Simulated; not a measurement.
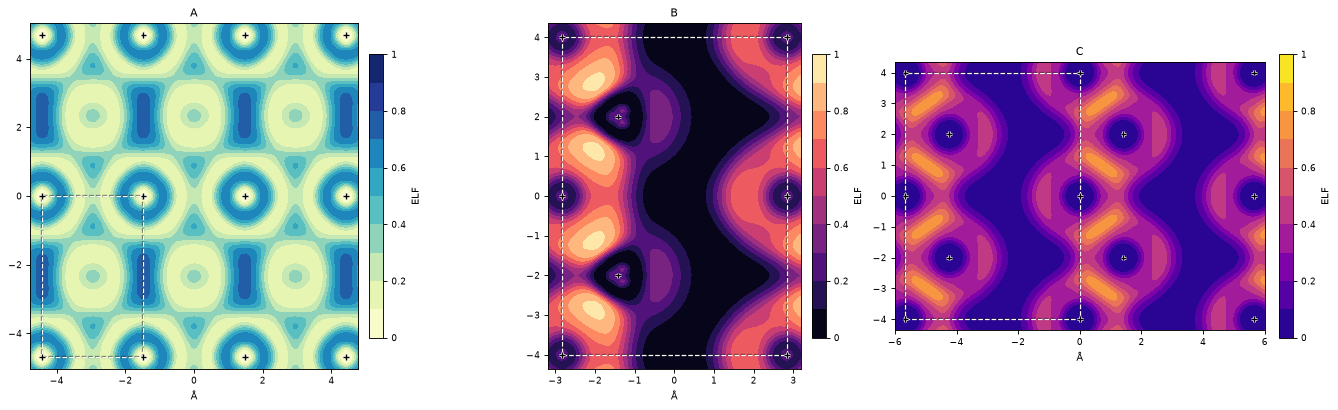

The electron localisation function of 3 systems, each on a plane through atoms (crosses mark nuclei in the plane).

Computed with an electronic-structure code, Kohn-Sham DFT of a periodic cell, PBE, built-in PAW.

System 1: Ti, the (010) plane of the conventional cell. Space group P6₃/mmc.

```cif
data_structure
_symmetry_space_group_name_H-M 'P 1'
_symmetry_Int_Tables_number 1
_cell_length_a 2.9500
_cell_length_b 2.9500
_cell_length_c 4.6800
_cell_angle_alpha 90.000
_cell_angle_beta 90.000
_cell_angle_gamma 120.000
_cell_volume 35.27
loop_
_atom_site_label
_atom_site_type_symbol
_atom_site_fract_x
_atom_site_fract_y
_atom_site_fract_z
_atom_site_occupancy
Ti1 Ti 0.66667 0.33333 0.75000 1
Ti2 Ti 0.33333 0.66667 0.25000 1
```

System 2: AlAs, the (101) plane of the conventional cell. Space group F-43m; computed pressure about 3 GPa in this cell.

System 3: Ge, the (101) plane of the conventional cell. Space group Fd-3m; computed pressure about 4 GPa in this cell.

> Which map belongs to which system?

Panel A is system 1, Ti: the plane holds Ti. Ti–Ti (2.95 Å): the ELF is about 0.25 at the midpoint (no shared electron pair shows on this line). Panel B is system 2, AlAs: the plane holds As and Al. Al–As (2.45 Å): the ELF peaks at about 0.90 between the atoms: a covalent bond. Panel C is system 3, Ge: the plane holds Ge. Ge–Ge (2.45 Å): the ELF peaks at about 0.75 between the atoms: a shared electron pair.

Cost: 3 timed runs behind this (PBE single point; inputs of 2 atoms) needed 2.6 to 3.2 s of wall time each, on 2 threads of Intel Xeon at 2.5 GHz (Skylake/Cascade Lake). Launch command: `dft run input.yaml --threads 2 --pin off --max-ram 5632MiB --backend cpu --events-out ev --progress --plain --runs-dir out`. The hosts were shared, so the times are rough. The program was a development build.
